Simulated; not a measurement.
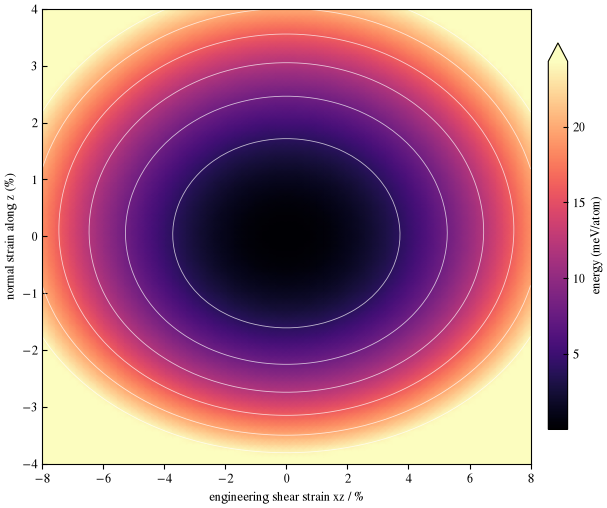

Energy landscape of ZrPbO₃ (Pm-3m, No. 221; 5 atoms in the cell). The energy is mapped over two homogeneous strains (x, y and z along the cube axes). The first coordinate is: engineering shear strain xz; the second: normal strain along z. Nothing is relaxed (symmetry fixes all fractional coordinates). The grid has 7 × 7 points; 28 points were computed and 21 follow by symmetry. Points are written as (first, second). Energies: meV/atom, counted from the lowest grid point. Computed with an electronic-structure code, DFT PBEsol, scalar-relativistic, plane waves, PAW. Settings: cutoff 520 eV, k-mesh 8×8×8, gaussian smearing 0.05 eV, no spin polarisation.

In the figure: a smooth colour map with a few white contour lines, one colour for all values above the top of the scale. Between grid points the surface is interpolated. 

> Describe this landscape.

The lowest grid point is at (0.0 %, 0.00 %). It is the only kind of minimum in the scanned range. The highest grid point, (−8.0 %, −4.00 %), lies 46.7 meV/atom above the lowest. Round the minimum the two coordinates are nearly uncoupled. The gap on the k-mesh is 2.3 eV at the lowest point and runs from 1.8 to 2.3 eV over the map.

The values on the grid:

```csv
"normal strain along z ↓, engineering shear strain xz →",−8.0,−5.3,−2.7,0.0,2.7,5.3,8.0
4.00,36.9,27.4,21.8,20.0,21.8,27.4,36.9
2.67,26.8,17.0,11.3,9.3,11.3,17.0,26.8
1.33,20.4,10.4,4.4,2.4,4.4,10.4,20.4
0.00,18.5,8.2,2.0,0.0,2.0,8.2,18.5
−1.33,21.7,11.1,4.8,2.7,4.8,11.1,21.7
−2.67,30.9,20.0,13.5,11.3,13.5,20.0,30.9
−4.00,46.7,35.5,28.9,26.7,28.9,35.5,46.7
```

The input of one point:

```yaml
crystal:
  lattice:
    - [4.141156901, 0.0, 0.0]
    - [0.0, 4.141156901, 0.0]
    - [0.0, 0.0, 4.141156901]
  atoms:
    - { symbol: Zr, position: [0.0, 0.0, 0.0] }
    - { symbol: Pb, position: [0.5, 0.5, 0.5] }
    - { symbol: O, position: [0.5, 0.0, 0.0] }
    - { symbol: O, position: [0.0, 0.0, 0.5] }
    - { symbol: O, position: [0.0, 0.5, 0.0] }
basis:
  ecutwfc: 520.0
kpoints:
  mp_grid: { grid: [8, 8, 8] }
hamiltonian:
  xc: pbesol
  pseudopotentials: { kind: paw }
scf:
  occupations: { method: gaussian, width: 0.05 }
output:
  forces: true
  stress: true
  eigenvalues: true
  write_density: true
  write_potential: true
  elf: true
  volumetric_format: npy
```

The whole map (28 points run) took 18 min on 1 thread of Arm Neoverse N1, with other jobs on the host.
